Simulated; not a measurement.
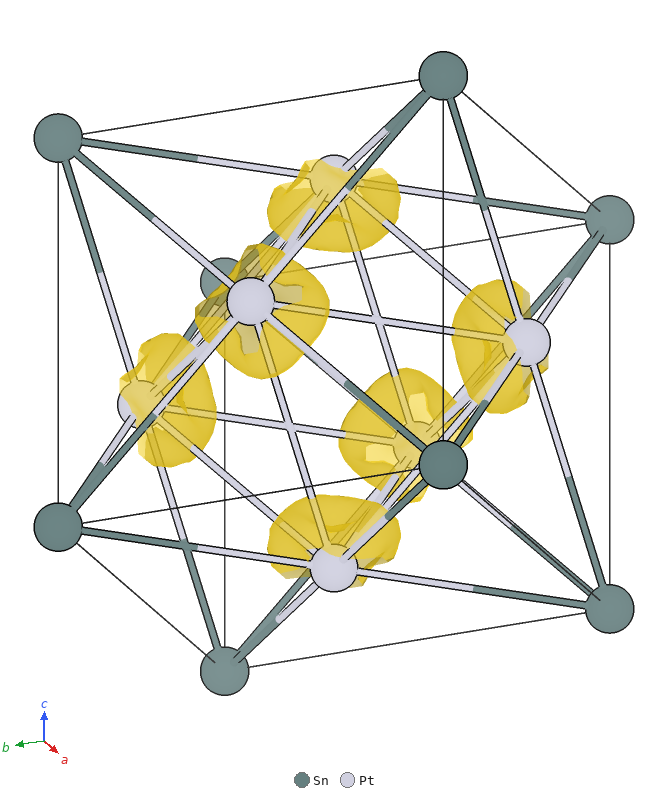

Figure. SnPt3. Density of the Kohn–Sham states from −1.2 to 0.0 eV about the Fermi level (the filled states just under the Fermi level), scaled to one electron a cell: yellow surface at 0.08 1/Å³, in the conventional cell seen at an oblique angle.

Space group Pm-3m; the calculation finds a residual pressure of about 10 GPa at this fixed cell. Spin-orbit coupling, left out here, splits and shifts the levels of such heavy elements, by tenths of an eV up to several eV.

Theory: DFT PBE, scalar-relativistic, plane waves, PAW.

Core electrons are frozen (PAW), so the fields are smoothed inside the atomic spheres.

What is the character of these states?

Answer. Löwdin projections on the PAW files' atomic orbitals give Pt 5d (90 %).
In space (atomic cells sized by Bader volumes) the density divides as Pt about 95 % and Sn little.
It nearly vanishes midway along the shortest Pt–Sn contact.

The run took 11 s on 1 thread of Arm Neoverse N1, with other jobs on the host, peak memory 0.35 GiB.
